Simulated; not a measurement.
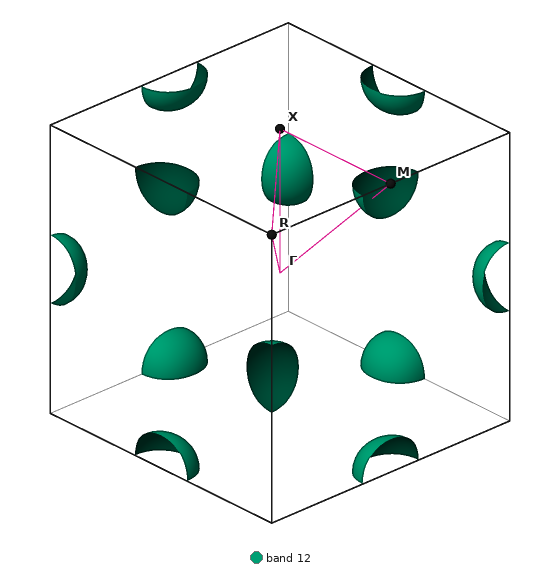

Constant-energy surfaces of CsCaH3 (space group Pm-3m, No. 221), 0.20 eV above the conduction-band minimum (one colour a band).

These are results of DFT PBEsol, scalar-relativistic, plane waves, PAW; levels and slopes on a dense k mesh at the converged density, not measurements. No spin polarisation. Mesh 24×24×24, interpolated with the band slopes. Cell and positions as given, without relaxation. The cell comes from a database of computed structures, not from a measurement.

Masses come from a second pass at points close to the extrema; at the energies drawn a band may no longer be parabolic.

Where are the valleys, how many are there, and what are their masses?

Band 12 forms the conduction edge. Within this energy: three equivalent minima at M, principal masses 0.44, 0.44 and 0.48 mₑ.

Where one band's surface lies inside another's, the outer one hides all or part of it.

Spin-orbit coupling, left out here, can change the gap, its kind, the place of the band edges and the masses, since the compound holds Cs.

The run (self-consistency and the dense mesh) took 30 s on 2 threads of Arm Neoverse N1 (shared host), peak memory 0.61 GiB.
